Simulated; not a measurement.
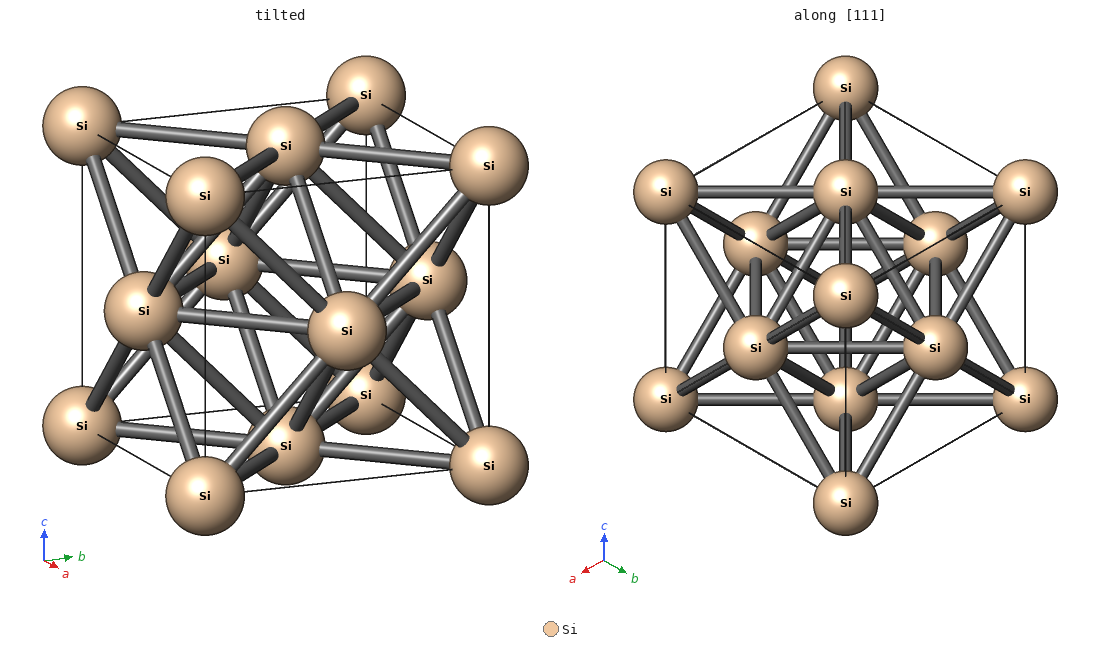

Ball-and-stick drawing of the structure, looking slightly off an axis and along [111]. The lines enclose the conventional unit cell; boundary atoms appear with their images.

- The element is silicon.
- The space group is Fm-3m (No. 225); the lattice is face-centred cubic.
- In terms of structure types, this is face-centred cubic (Cu type).
- The cell holds four atoms.
- The neighbours of Si are twelve Si in a cuboctahedral arrangement.
- The bonds build a three-dimensional framework.

Its origin is a structure listed in the Materials Project. The cell was then strained or its atoms displaced on purpose. It went into a calculation with the program.

At this level of theory the cell isn't at rest (stretched, at -6 GPa), so its distances can differ from those at equilibrium, the more so the softer the solid.

The PBEsol single point behind this took 2.6 s on one thread (processor not recorded). The command was `dft run input.yaml --threads 1 --pin off --max-ram 1331MiB --backend cpu --events-out ev --progress --plain --runs-dir out`. The program was a development build.
